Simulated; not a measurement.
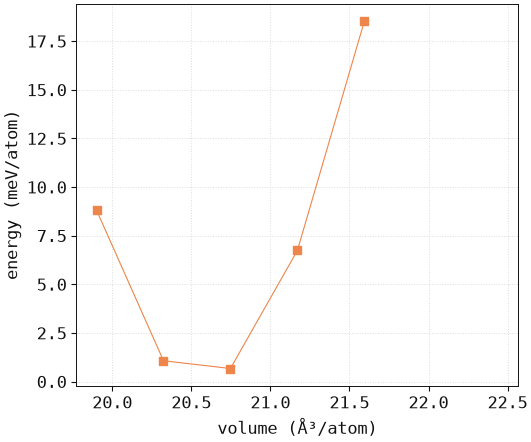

The plot gives the computed energy against volume for TePd, space group P6_3/mmc (No. 194).

Starting cell:
```yaml
crystal:
  lattice:
    - [4.15210, 0.00000, 0.00000]
    - [-2.07605, 3.59582, 0.00000]
    - [0.00000, 0.00000, 5.67190]
  atoms:
    - { symbol: Te, position: [0.66667, 0.33333, 0.75000] }
    - { symbol: Te, position: [0.33333, 0.66667, 0.25000] }
    - { symbol: Pd, position: [0.00000, 0.00000, 0.50000] }
    - { symbol: Pd, position: [0.00000, 0.00000, 0.00000] }
```

Computed with an electronic-structure code: plane-wave DFT, no spin polarisation; energies at scaled volumes of the given cell, shape and fractions fixed, counted from the fit's minimum, third-order Birch-Murnaghan fit. Level: LDA.

- k mesh: 7×7×5
- occupations: Fermi–Dirac
- smearing width: 0.05 eV
- potentials: built-in PAW
- wave cutoff: 420 eV
- density cutoff: 1680 eV

The points at volume 22.02 Å³/atom and 22.44 Å³/atom are left out of the plot. What values does the calculation give there?

| volume (Å³/atom) | energy (meV/atom) |
| --- | --- |
| 22.02 | 35.32 |
| 22.44 | 56.56 |

Limits of the calculation: shape and atomic fractions are frozen while scaling, which makes layered, chain and framework solids too stiff.

Timing: the LDA equation of state behind this (4 atoms in its input) took 20 s (wall time) on 2 threads of AMD EPYC 7R43 (Zen 3). The host was shared, so the time is rough. The program was a development build.
